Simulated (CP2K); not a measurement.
**A series of single points on WC**

System: WC (Fm-3m, 2 atoms in the cell).
Method: Kohn-Sham DFT of a periodic cell, r2SCAN, GTH-SCAN with UZH-TZVP basis, no spin polarisation (CP2K 2026.2).

The 6 runs differ only in the geometry, by an even scaling of the cell at fixed fractional positions. The structure derives from a Materials Project entry.

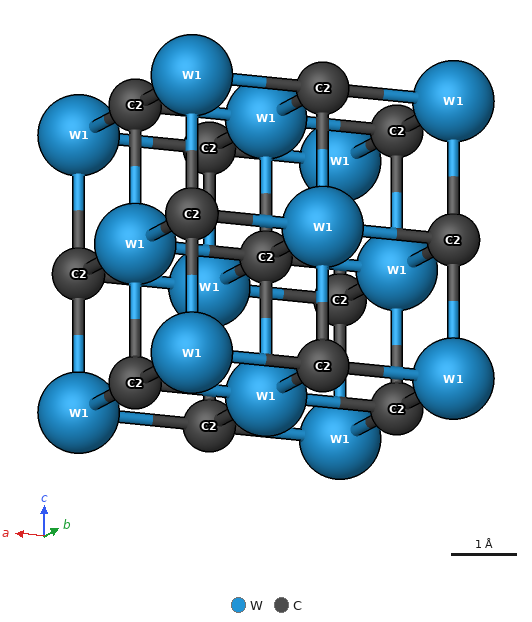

Figure 1. The structure of run 4 (ball-and-stick view of the cell 4 times as large as that of the calculation, set on its symmetry axes, seen at an oblique angle; atoms are numbered from 1 in the order of the input). An atom can appear more than once, as a periodic image.

### Input of run 4
```
&GLOBAL
  PROJECT wc_eos
  RUN_TYPE ENERGY_FORCE
  PRINT_LEVEL LOW
&END GLOBAL
&FORCE_EVAL
  METHOD QS
  STRESS_TENSOR ANALYTICAL
  &DFT
    BASIS_SET_FILE_NAME BASIS_MOLOPT_UZH
    POTENTIAL_FILE_NAME POTENTIAL_UZH
    WFN_RESTART_FILE_NAME previous-RESTART.kp
    &MGRID
      CUTOFF 675
      REL_CUTOFF 60
      NGRIDS 4
    &END MGRID
    &QS
      METHOD GPW
      EPS_DEFAULT 1.0E-9
    &END QS
    &KPOINTS
      SCHEME MONKHORST-PACK 10 10 10
      GAMMA_CENTERED T
      SYMMETRY T
      SYMMETRY_BACKEND SPGLIB
    &END KPOINTS
    &SCF
      SCF_GUESS RESTART
      EPS_SCF 1.0E-6
      MAX_SCF 100
      ADDED_MOS 13
      CHOLESKY OFF
      EPS_EIGVAL 1.0E-7
      &DIAGONALIZATION ON
        ALGORITHM STANDARD
      &END DIAGONALIZATION
      &MIXING ON
        METHOD BROYDEN_MIXING
        ALPHA 0.4
        BETA 1.5
        NBUFFER 8
      &END MIXING
      &SMEAR ON
        METHOD FERMI_DIRAC
        ELECTRONIC_TEMPERATURE [K] 580.226
      &END SMEAR
    &END SCF
    &XC
      &XC_FUNCTIONAL
        &MGGA_X_R2SCAN
        &END MGGA_X_R2SCAN
        &MGGA_C_R2SCAN
        &END MGGA_C_R2SCAN
      &END XC_FUNCTIONAL
    &END XC
    &PRINT
      &KPOINTS ON
      &END KPOINTS
      &MULLIKEN ON
      &END MULLIKEN
      &MO ON
        ENERGIES T
        OCCUPATION_NUMBERS T
        &EACH
          QS_SCF 0
        &END EACH
        ADD_LAST NUMERIC
      &END MO
    &END PRINT
  &END DFT
  &SUBSYS
    &CELL
      A 3.1214599662 0.0000000000 0.0000000000
      B 1.5607299831 2.7032636276 0.0000000000
      C 1.5607299831 0.9010878758 2.5486613899
      PERIODIC XYZ
    &END CELL
    &COORD
      SCALED
      W   0.0000000000 0.0000000000 0.0000000000
      C   0.5000000000 0.5000000000 0.5000000000
    &END COORD
    &KIND W
      BASIS_SET TZVP-MOLOPT-SCAN-GTH-q14
      POTENTIAL GTH-SCAN-q14
    &END KIND
    &KIND C
      BASIS_SET TZVP-MOLOPT-SCAN-GTH-q4
      POTENTIAL GTH-SCAN-q4
    &END KIND
    &PRINT
      &ATOMIC_COORDINATES ON
      &END ATOMIC_COORDINATES
      &CELL ON
      &END CELL
    &END PRINT
  &END SUBSYS
  &PRINT
    &FORCES ON
    &END FORCES
    &STRESS_TENSOR ON
    &END STRESS_TENSOR
  &END PRINT
&END FORCE_EVAL
```

Command:
```bash
OMP_NUM_THREADS=1 cp2k.psmp -i wc_eos.inp -o wc_eos.out
```

Run 5 differs from it as follows:
```diff
-      A 3.1214599662 0.0000000000 0.0000000000
-      B 1.5607299831 2.7032636276 0.0000000000
-      C 1.5607299831 0.9010878758 2.5486613899
+      A 3.1417297547 0.0000000000 0.0000000000
+      B 1.5708648774 2.7208177794 0.0000000000
+      C 1.5708648774 0.9069392598 2.5652116029
```

### Results, with one run withheld

| run | volume per atom (Å³) | free energy per atom, from the lowest run given (meV) | pressure (GPa) |
| --- | --- | --- | --- |
| 1 | 9.910 | 14.18 | 14.09 |
| 2 | 10.120 | 1.59 | 5.20 |
| 3 | 10.331 | 0.00 | −2.81 |
| 4 | 10.753 | 25.98 | −16.44 |
| 5 | 10.964 | ? | ? |
| 6 | 11.175 | 84.25 | −27.43 |

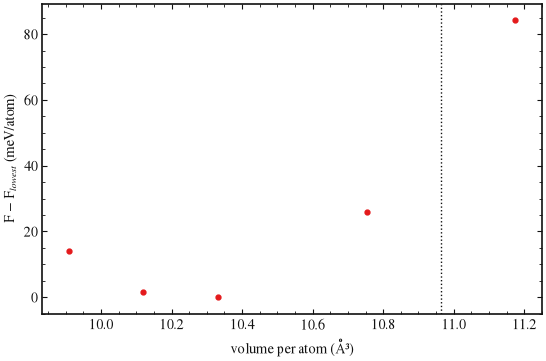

Figure 2. Free energy per atom of the runs given; the dotted line marks run 5.

Estimate the energy of run 5 from the others.

A cubic polynomial in V^(−2/3) (the Birch–Murnaghan form), fitted to the 5 runs given, misses them by at most 0.03 meV per atom. With x = V^(−2/3) − 0.20933 Å⁻², it reads F = 3.2753 − 3097.8 x + 6.1287e+05 x² + 4.4282e+05 x³ (meV per atom). At run 5 it gives 51.50 meV per atom, and the run itself gives 51.51. The slope of the fit gives a pressure −dF/dV of −22.23 GPa there, and the run prints −22.23 GPa. The fit has its minimum at 10.255 Å³ per atom, where V d²F/dV² gives 384 GPa: the bulk modulus at this level, since symmetry fixes the shape and the positions.

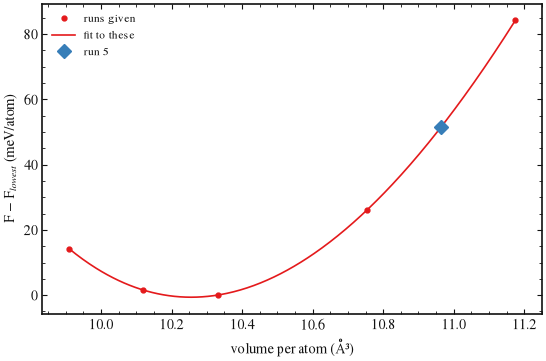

Figure 3. The fit and the withheld run.

### Some lines of the output (run 5)
```
[...]
 CELL_REF| Volume [angstrom^3]:                                        21.927619
                        Smear method:                                FERMI_DIRAC
  Step     Update method      Time    Convergence         Total energy    Change
  Fermi energy:                                                 0.56917928496166
  Total energy:                                               -73.64343804338658
  Total energy (extrapolated to T->0):                        -73.64331848779952
 MO| E(Fermi):            0.569179 a.u.         15.488156 eV
 MO| Band gap:            0.114041 a.u.          3.103217 eV
 MO| Band gap:            0.139956 a.u.          3.808404 eV
 MO| Band gap:            0.127458 a.u.          3.468318 eV
 MO| Band gap:            0.154874 a.u.          4.214343 eV
 MO| Band gap:            0.140399 a.u.          3.820447 eV
 MO| Band gap:            0.119865 a.u.          3.261699 eV
 MO| Band gap:            0.136522 a.u.          3.714955 eV
```

Notes: Spin–orbit coupling is left out, which matters for W.

Cost: 6 timed runs behind this (r2SCAN single point; inputs of 2 atoms) needed 2.7 to 5 min of wall time each (median 3.8 min), on one thread of Arm Neoverse V2. The hosts were shared, so the times are rough.
